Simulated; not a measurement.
```
Sn
1.0
    -1.72654    1.77555   -2.33834
    -1.72654   -1.77555    2.33834
     1.15103    8.87774    7.01503
Sn
4
Direct
  0.68750 0.56250 0.87500
  0.31250 0.43750 0.12500
  0.77083 0.14583 0.37500
  0.22917 0.85417 0.62500
```

Space group P-1; a cell that goes back to a database of computed crystals (as listed there, or changed since), not necessarily the ambient phase; computed pressure about −4 GPa in this cell.

Level of theory: DFT PBEsol, scalar-relativistic, plane waves, PAW.

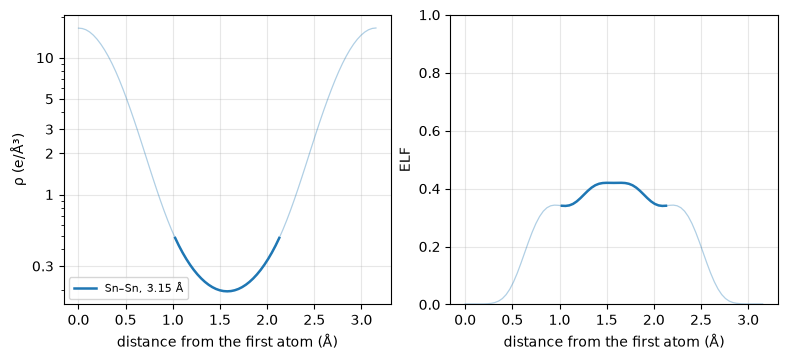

Sn. Valence pseudo-density and ELF along straight lines between neighbouring atoms. Thin, pale parts lie inside the atomic spheres.

The density is the valence pseudo-density of a PAW calculation; it isn't the true density close to the nuclei.

Question: What can be read from the curves?

Answer: Sn–Sn (3.15 Å): ρ is about 0.2 e/Å³ halfway; the ELF is about 0.40 at the midpoint.

The PBEsol single point behind this (4 atoms in its input) took 29 s of wall time on 2 threads of Intel Xeon 6975P-C (Granite Rapids), with a peak memory of 1.4 GiB. The host was shared, and the program was a development build.
